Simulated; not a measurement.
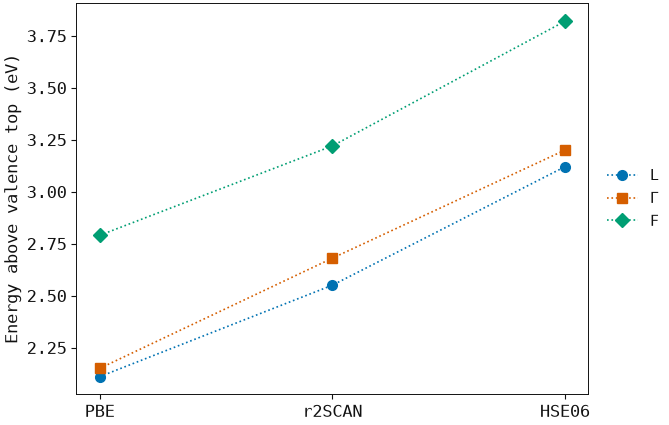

Lowest conduction level at each named k point, counted from the valence-band top at Γ, by several methods on one cell of Li5NCl2, space group R-3m (No. 166), 8 atoms in the primitive cell, relaxed with r2SCAN; a = 3.623 Å, c = 28.563 Å (hexagonal axes). All runs are without spin-orbit coupling and carry no moments. In reduced coordinates of the cell that was run, L is (0.5, 0, 0) and F is (0.5, 0.5, 0).

| method | program | L (eV) | Γ (eV) | F (eV) |
| --- | --- | --- | --- | --- |
| PBE | unnamed code | 2.11 | 2.15 | 2.79 |
| r2SCAN | unnamed code | 2.55 | 2.68 | 3.22 |
| HSE06 | unnamed code | 3.12 | 3.20 | 3.82 |

### One method is left out: PBE0. Predict its row. It was run as: PBE0, built-in PAW set, 6×6×6 k mesh, 420 eV cutoff, fixed occupations.

PBE0 keeps the long-range exact exchange that HSE06 screens off, so it lies above HSE06, here by 0.70 eV at L. PBE0 gives 3.82 eV at L, 3.89 eV at Γ and 4.52 eV at F, which is +1.71 eV from PBE at L.

### Does PBE0 shift these levels rigidly from PBE?

The shifts are +1.71 eV at L, +1.74 eV at Γ and +1.73 eV at F, and at points that aren't plotted +1.79 eV (Z), +1.79 eV (B) and +1.78 eV (Q): over the named points that both runs hold, a spread of 0.08 eV on a mean of 1.76 eV, so one shift describes them well.

### How do the methods rank at L?

From low to high: PBE 2.11, r2SCAN 2.55, HSE06 3.12, PBE0 3.82 eV.

Settings. PBE: built-in PAW set, 8×8×8 k mesh, 420 eV cutoff, Fermi-Dirac smearing of 0.02 eV. r2SCAN: built-in PAW set, 8×8×8 k mesh, 500 eV cutoff, fixed occupations. HSE06: built-in PAW set, 6×6×6 k mesh, 420 eV cutoff, fixed occupations.

The cell comes from a database of computed structures, and whether it is the stable form of this composition wasn't checked. r2SCAN, HSE06 and PBE0: the PAW data sets were made with another functional. LDA, GGA and most meta-GGA functionals understate gaps. HSE06 and PBE0: the k mesh is thin for exact exchange. In reduced coordinates of the cell that was run, Z is (0.5, 0.5, 0.5), B is (0.825, 0.5, 0.175) and Q is (0.663, 0.337, 0).

Wall-clock times with 8 atoms in the input: PBE band structure, 2.1 s; r2SCAN single point, 3.3 s; PBE0 single point, 2.2 min; HSE06 single point, 2.2 min. They ran on 4 threads of Intel Xeon Platinum 8559C (Emerald Rapids). Launch command: `dft run input.yaml --threads 4 --pin off --max-ram 5529MiB --backend cpu --events-out ev --progress --plain --runs-dir out`. This isn't a like-for-like benchmark. The hosts were shared with other jobs. The program was a development build.
